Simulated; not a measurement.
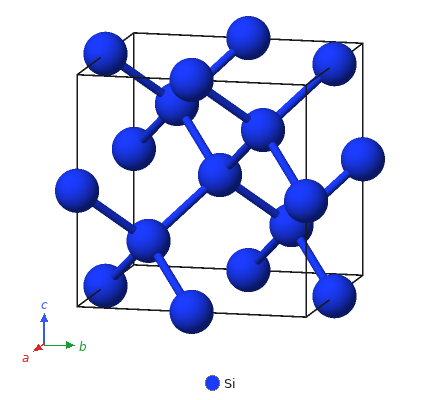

Si (Fd-3m, No. 227): the geometry relaxed with the program, DFT PBEsol, scalar-relativistic, plane waves, PAW.

```cif
data_structure
_symmetry_space_group_name_H-M 'Fd-3m:1'
_symmetry_Int_Tables_number 227
_cell_length_a 5.4338
_cell_length_b 5.4338
_cell_length_c 5.4338
_cell_angle_alpha 90.000
_cell_angle_beta 90.000
_cell_angle_gamma 90.000
_cell_volume 160.44
loop_
_atom_site_label
_atom_site_type_symbol
_atom_site_symmetry_multiplicity
_atom_site_Wyckoff_symbol
_atom_site_fract_x
_atom_site_fract_y
_atom_site_fract_z
_atom_site_occupancy
Si1 Si 8 b 0.25000 0.25000 0.75000 1
```

Question: What will a dark-field STEM-like image along [210] show? The image is simulated as a sum over atoms of Z^1.7, blurred by a 0.73 Å probe (no channelling). Shot noise was added.

Answer: The columns repeat on a centred rectangular net of 1.22 × 2.72 Å (plane group c2mm). All columns are alike (Si). The shortest distance between visible columns is 1.22 Å in projection. Along the beam the structure repeats every 12.15 Å (by the cell; the image doesn't show it).

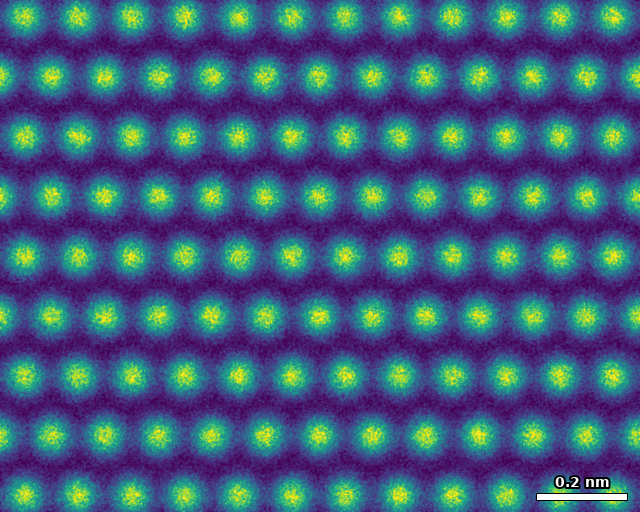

The simulated image.

Time and hardware: the PBEsol cell relaxation behind this (2 atoms in its input) took 2.8 s (wall time) on one thread (processor not recorded). The program was a development build.
